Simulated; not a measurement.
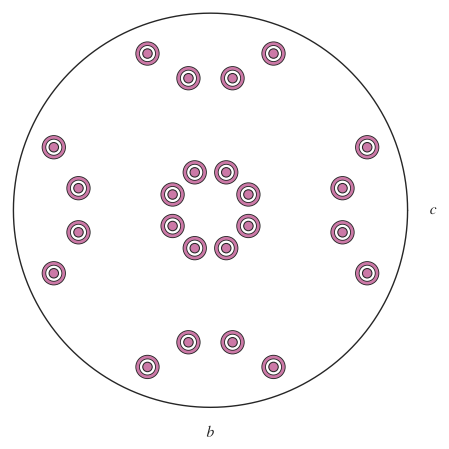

Stereographic projection: filled dots lie in the upper hemisphere, open rings in the lower. The a axis points at the viewer. The poles are all faces of one general form. Computed from the symmetry operations of a computed or model structure of composition LiH.

### Which point group is this?

m-3m (Oh), order 48, cubic system: three fourfold axes, four threefold axes, six twofold axes, nine mirror planes, an inversion centre.

### Which physical properties does it allow?

It is centrosymmetric, so neither piezoelectric nor pyroelectric; it is not chiral.

Time and hardware: the PBEsol cell relaxation behind this took 1.6 s of wall time on one thread of Arm Neoverse V1. Shared host; development build.
